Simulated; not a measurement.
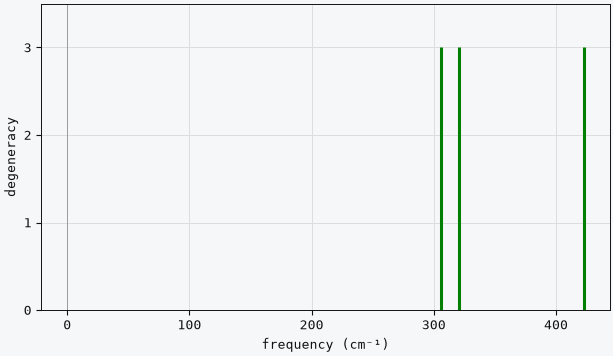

The picture above shows the zone-centre optical phonon frequencies (the three acoustic modes are left out) for ScAl₃, space group Pm-3m (No. 221).

The given structure:
```cif
data_structure
_symmetry_space_group_name_H-M 'P 1'
_symmetry_Int_Tables_number 1
_cell_length_a 3.8481
_cell_length_b 3.8481
_cell_length_c 3.8481
_cell_angle_alpha 90.000
_cell_angle_beta 90.000
_cell_angle_gamma 90.000
_cell_volume 56.98
loop_
_atom_site_label
_atom_site_type_symbol
_atom_site_fract_x
_atom_site_fract_y
_atom_site_fract_z
_atom_site_occupancy
Sc1 Sc 0.00000 0.00000 0.00000 1
Al1 Al 0.50000 0.00000 0.50000 1
Al2 Al 0.00000 0.50000 0.50000 1
Al3 Al 0.50000 0.50000 0.00000 1
```

Computed with an electronic-structure code: harmonic phonon frequencies at the zone centre with atoms at rest in the given cell, without the long-range term of polar modes, the three translations left out, imaginary frequencies are negative; plane waves with PAW datasets, Γ-centred k mesh. Level: LDA, no spin polarisation.

wave cutoff 420 eV; k mesh 12×12×12; occupations Fermi–Dirac; smearing width 0.15 eV; pressure 18 GPa; phonon method linear response.

Question: Is the structure dynamically stable by these modes?

Answer: No frequency is imaginary, so the structure is stable to these displacements (zone-boundary modes weren't tested here).

Question: Where does the highest mode lie?

Answer: The highest mode lies at 422.8 cm⁻¹.

Keep in mind: metal sensitive to the k mesh.

The computed values:

```json
{"frequency (cm⁻¹)": "306.1"}
{"frequency (cm⁻¹)": "306.1"}
{"frequency (cm⁻¹)": "306.1"}
{"frequency (cm⁻¹)": "320.4"}
{"frequency (cm⁻¹)": "320.4"}
{"frequency (cm⁻¹)": "320.4"}
{"frequency (cm⁻¹)": "422.8"}
{"frequency (cm⁻¹)": "422.8"}
{"frequency (cm⁻¹)": "422.8"}
```

Time and hardware: the LDA phonon run behind this needed 48 s of wall time on one thread of Intel Xeon 6975P-C (Granite Rapids), with a peak memory of 1.2 GiB. Launch command: `dft run input.yaml --threads 1 --pin off --max-ram 3072MiB --backend cpu --events-out ev --progress --plain --runs-dir out`. The host was shared, and the program was a development build.
